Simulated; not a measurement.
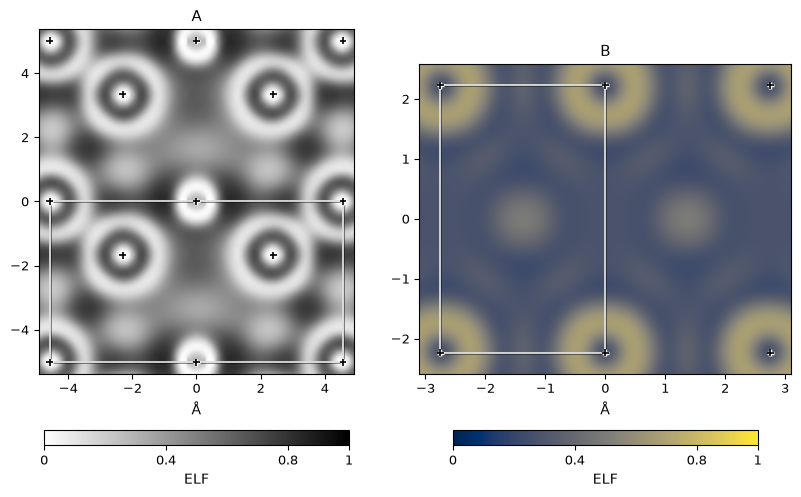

The ELF of 2 systems, each on a plane through atoms (crosses mark nuclei in the plane).

Theory: DFT PBEsol, scalar-relativistic, plane waves, PAW.

System 1: Ti3Al, the (110) plane of the conventional cell. Space group P3m1; a structure from a database of computed crystals, not necessarily the ambient phase; changed on purpose from its base cell (atom 2 (Ti) moved +0.100 A along Cartesian [0 0 1]); not relaxed (largest force 0.8 eV/Å); computed without spin polarisation.

```
Ti Al
1.0
     2.89578    0.00000    0.00000
    -1.44789    2.50782    0.00000
     0.00000    0.00000    9.13935
Ti Al
3 1
Direct
  0.66667 0.33333 0.00000
  0.33333 0.66667 0.76212
  0.33333 0.66667 0.24882
  0.66667 0.33333 0.50000
```

System 2: Ir, the (010) plane of the conventional cell. Space group P6₃/mmc; a cell that goes back to a database of computed crystals (as listed there, or changed since), not necessarily the ambient phase; computed pressure about −12 GPa in this cell; computed without spin polarisation.

```xyz
2
Lattice="2.7514 0.0000 0.0000 -1.3757 2.3828 0.0000 0.0000 0.0000 4.4623" Properties=species:S:1:pos:R:3 pbc="T T T"
Ir    1.3757    0.7942    3.3467
Ir    0.0000    1.5885    1.1156
```

> Which map belongs to which system?

Panel A is system 1, Ti3Al: the plane holds Ti and Al. Ti–Ti (2.74 Å): the ELF is about 0.20 at the midpoint; no shared electron pair shows on this line. Panel B is system 2, Ir: the plane holds Ir. Ir–Ir (2.75 Å): the ELF is about 0.35 at the midpoint.

Time and hardware: of two timed runs behind this (PBEsol single point; inputs of 2 to 4 atoms), the shorter took 6.3 s of wall time and the longer 20 s, on one thread of AMD EPYC 7R13 (Zen 3) or Intel Xeon Platinum 8488C (Sapphire Rapids). Launch command: `dft run input.yaml --threads 1 --pin off --max-ram 2560MiB --backend cpu --events-out ev --progress --plain --runs-dir out`. The hosts were shared with other jobs. The program was a development build.
